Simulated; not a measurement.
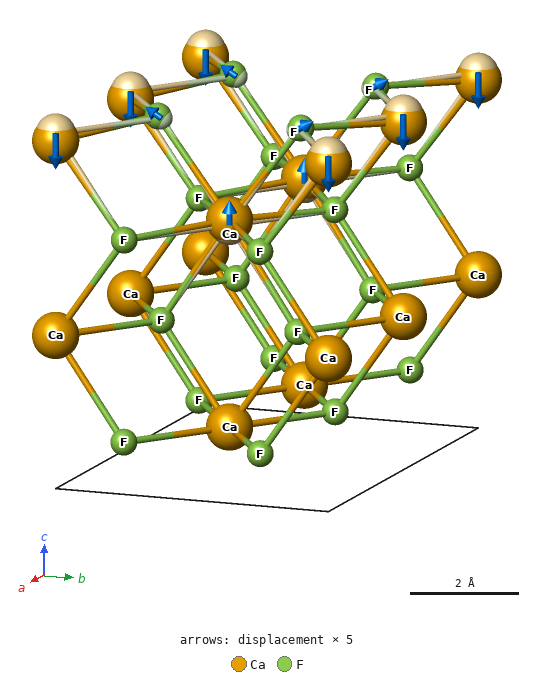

A constrained relaxation of a slab of composition CaF$_{2}$ (cut from the Fm-3m phase). The starting structure is drawn faded, the final one solid; blue arrows show the displacements, magnified 5 times.

A ball-and-stick model of the cell of the calculation, outlined in the plane, without the vacuum, seen slightly off an axis.

Case: clean slab, lower planes held. The slab is the (1 1 0) face of CaF2. 12 atoms are held fixed.

The calculation used an electronic-structure code, DFT PBE+D3(BJ), scalar-relativistic, plane waves, PAW. (plane-wave cutoff 420 eV; k-point mesh 2 × 3 × 1; occupations gaussian; smearing width 0.05 eV; no spin polarisation; dipole correction; atoms relaxed in a fixed cell; force threshold 0.03 eV/Å; at most 70 steps)

Atoms of which element are displaced furthest, and by how much?

Answer. Calcium: up to 0.14 Å, against 0.07 Å for fluorine.

Describe the change and its energy.

Answer. The largest moves, 0.14 Å, are those of Ca atoms. Largest moves by element: Ca 0.14 Å, F 0.07 Å. The cell stays as it was. Some distances before and after: Ca–F 2.368 → 2.259 Å, Ca–F 2.368 → 2.448 Å, Ca–F 2.368 → 2.339 Å, Ca–F 2.368 → 2.360 Å. Bond angles that change, for instance: F–Ca–F 180.0° → 171.3°, F–Ca–F 70.5° → 74.9°, F–Ca–F 109.5° → 113.5°. After 5 accepted moves (6 points after the start) the energy has fallen by 0.320 eV per cell of the calculation. The largest force component left free by the constraints goes from 1.3 to 0.0017 eV/Å. 1 step only repeated the SCF at the same geometry. The run took 70 s on 4 threads of Intel(R) Xeon(R) Platinum 8488C (Sapphire Rapids) (shared host), peak memory 1.9 GiB.
